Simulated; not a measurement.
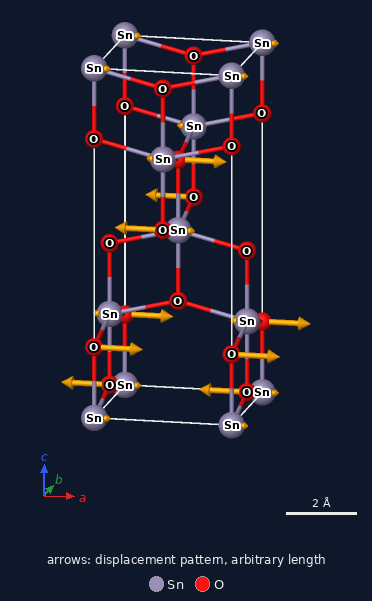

Lattice vibrations of crystalline SnO2, space group I4₁/amd (No. 141), at the zone centre. The optical levels lie at 141 (×2), 172 (×2), 239 (×2), 272, 421, 491, 500, 525 (×2), 550, 695 (×2) cm⁻¹. One mode is drawn. Displacements are drawn as orange arrows; their common scale and sign are arbitrary. Style: ball-and-stick. Shown: the conventional cell (2 times the calculation's cell), slightly off an axis. Lengths and directions refer to the drawn axes.

Theory: DFT PBE, scalar-relativistic, plane waves, PAW. (plane-wave cutoff 420 eV; k-point mesh 10 × 10 × 10; occupations gaussian; smearing width 0.05 eV; no spin polarisation)

Frequencies are those without the non-analytic (LO–TO) term.

**Which of these frequencies is the drawn mode's?**

The level at 172 cm⁻¹. This is the E_g mode (doubly degenerate; one member of the set is drawn), optical level 2 of 10, counted from below, Raman-active by symmetry. All motion is along a; atoms of one kind move against one another, with no net shift of any sublattice; it mainly bends the O–Sn bonds; the kinetic energy is shared as O 85 %, Sn 15 %.

Run time: the PBE phonon run behind this took 1.8 min on 2 threads of Intel Xeon 6975P-C (Granite Rapids), with a peak memory of 0.99 GiB. The command was `dft run input.yaml --threads 2 --pin off --max-ram 5120MiB --backend cpu --events-out ev --progress --plain --runs-dir out`. The host was shared with other jobs. The program was a development build.
